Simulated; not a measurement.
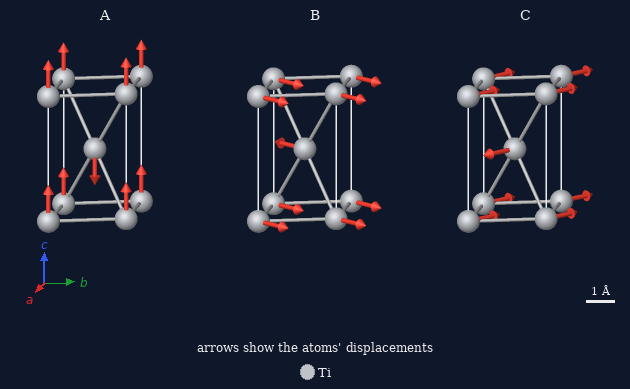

Three modes of a crystal of Ti at the zone centre of a doubled cell, in no order. The red arrows are the displacements of the atoms (eigenvector over the root of the mass), of arbitrary overall length and sign. The picture is a ball-and-stick view of the cell of the calculation, seen slightly off an axis.

Level of theory: DFT PBEsol, scalar-relativistic, plane waves, PAW. Set-up: plane-wave cutoff 420 eV; k-point mesh 18 × 18 × 10; occupations gaussian; smearing width 0.15 eV; no spin polarisation.

### Order them from the lowest to the highest frequency (imaginary ones first).

C (158i cm⁻¹), A (126 cm⁻¹), B (160 cm⁻¹). C, non-degenerate: All motion is along [1 −1 0] of the drawn cell; atoms of one kind move against one another, with no net shift of their sublattice. A, non-degenerate: All motion is along c of the drawn cell; atoms of one kind move against one another, with no net shift of their sublattice. B, non-degenerate: All motion is along [1 1 0] of the drawn cell; atoms of one kind move against one another, with no net shift of their sublattice. The crystal is metallic in this run.

The PBEsol phonon run behind this took 36 s of wall time on 2 threads of Arm Neoverse V2, with a peak memory of 0.88 GiB. Command: `dft run input.yaml --threads 2 --pin off --max-ram 5120MiB --backend cpu --events-out ev --progress --plain --runs-dir out`. The host was shared, and the program was a development build.
